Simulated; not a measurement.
Read the following structure.

```xyz
8
Lattice="5.0524 0.0000 0.0000 0.0000 5.0524 0.0000 0.0000 0.0000 5.0524" Properties=species:S:1:pos:R:3 pbc="T T T"
Ce    0.0000    0.0000    0.0000
N     2.5262    0.0000    0.0000
Ce    0.0000    2.5262    2.5262
N     2.5262    2.5262    2.5262
Ce    2.5262    0.0000    2.5262
N     0.0000    0.0000    2.5262
Ce    2.5262    2.5262    0.0000
N     0.0000    2.5262    0.0000
```

> What would you see if this were drawn?

The solid is CeN. It belongs to space group Fm-3m (No. 225) and has a face-centred cubic lattice. The arrangement is known as rock salt (NaCl type). Atoms per cell: 8 (4 Ce, 4 N). Ce is linked to six N in an octahedral arrangement at 2.53 Å. The coordination shell of N holds six Ce in an octahedral arrangement at 2.53 Å. The bonds build a three-dimensional framework.

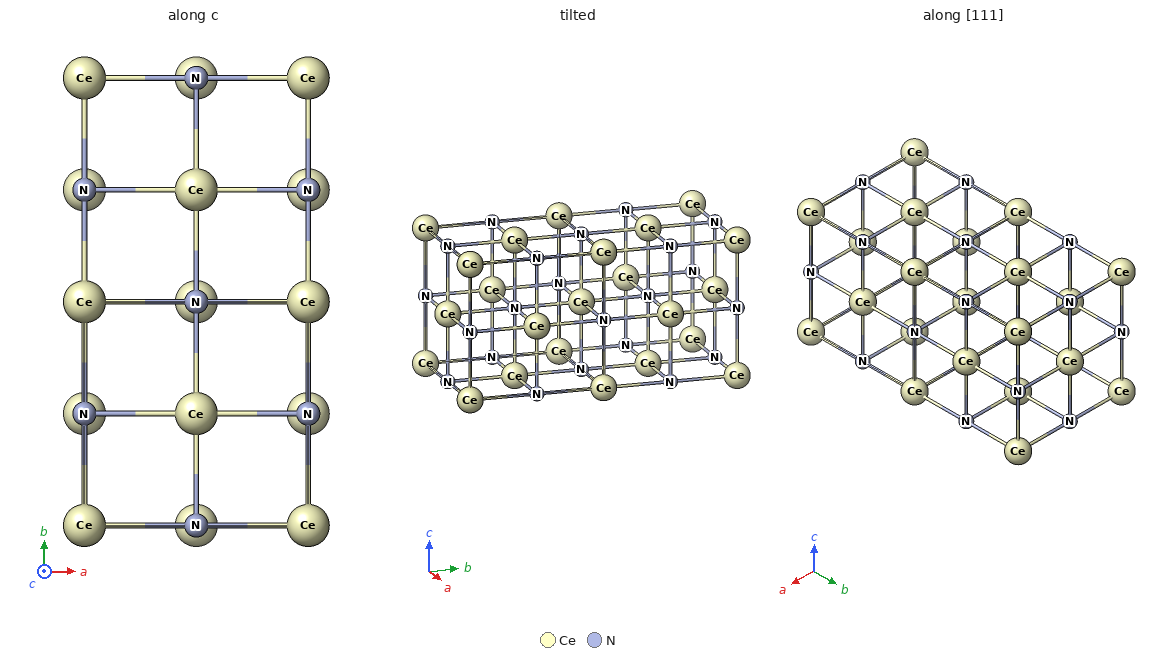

Ball-and-stick model, viewed along the c axis, slightly off an axis and along [111]. 1×2×1 cells are drawn; the solid outline is the conventional unit cell. Colours: cerium light yellow, nitrogen light blue.

The structure comes from a structure as deposited in the Crystallography Open Database. The cell was then strained or its atoms displaced on purpose. An electronic-structure calculation with the program was run on it.

Cost: the run behind this (2 atoms in its input) took 39 s of wall time on one thread (processor not recorded). The program was a development build.
